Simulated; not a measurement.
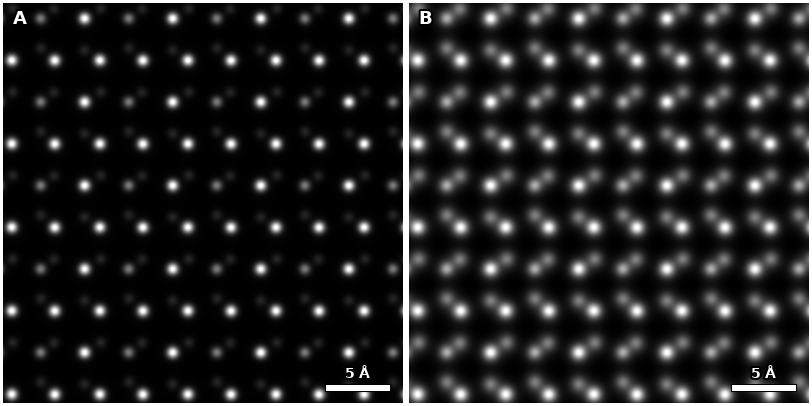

Two simulated images of the same area of In3GaP4 (Pm, No. 6) along [010], with a probe of 0.72 Å. One is incoherent Z contrast (Z^1.7 per atom), the other the projected potential of neutral atoms blurred by the probe (iDPC-like, thin sample). Brightness is counted from the darkest point of the image. Atomic positions: the end point of a relaxation with DFT PBEsol, scalar-relativistic, plane waves, PAW.

### Which panel is which, and how can one tell?

A is the Z-contrast image and B the potential image. The columns of 1 P per repeat reach about 14 % of the brightest peak (1 In) in A but about 48 % in B, mainly since the potential grows much more slowly with atomic number.

Cost: the PBEsol cell relaxation behind this took 3.5 min of wall time on one thread of Intel Xeon Platinum 8259CL (Skylake/Cascade Lake). Shared host; development build.
